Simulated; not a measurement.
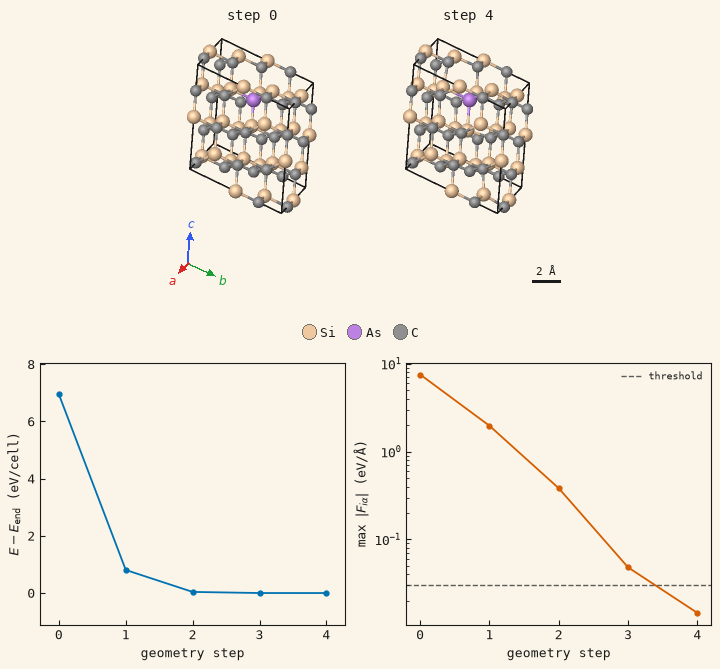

First and last geometry of a relaxation of a defect cell of composition Si16AsC15, with the history of the run. The picture is a ball-and-stick view of the cell of the calculation (origin shifted), seen slightly off an axis.

These are results of DFT PBEsol, scalar-relativistic, plane waves, PAW, not measurements. (plane-wave cutoff 420 eV; k-point mesh 2 × 2 × 2; occupations gaussian; smearing width 0.02 eV; mesh shifted by (0.5, 0.5, 0.5); collinear spin; atoms relaxed in a fixed cell; force threshold 0.03 eV/Å; at most 40 steps)

Q: What do the curves and the structures tell?

A: It converged. The largest moves, 0.32 Å, are those of Si atoms. Largest moves by element: Si 0.32 Å, C 0.06 Å. As stays in place. The cell doesn't change. Near-neighbour distances that change, for instance: Si–Si 3.081 → 3.598 Å, As–Si 1.887 → 2.203 Å, C–Si 1.887 → 1.850 Å. Among the angles between lasting bonds that change: Si–C–Si 109.5° → 100.6°, As–Si–C 109.5° → 101.1°, C–Si–C 109.5° → 116.4°. Over 4 geometry steps the energy falls by 6.948 eV per cell of the calculation. Largest force component: 7.5 eV/Å at the start, 0.015 eV/Å at the end.

Limits of the set-up: the k-point mesh may be coarse for a cell with partly filled bands; the periodic images lie only 7.5 Å apart, so the values are limited by the cell's size.

Run time: a run of the PBEsol relaxation behind this (32 atoms in its input) took 14 s of wall time on 8 threads of AMD EPYC 7B13 (Zen 3), with a peak memory of 1.1 GiB. The command was `dft run input.yaml --threads 8 --pin off --max-ram 16384MiB --backend cpu --events-out ev --progress --plain --runs-dir out`. The host was shared, so the time is rough. The program was a development build.
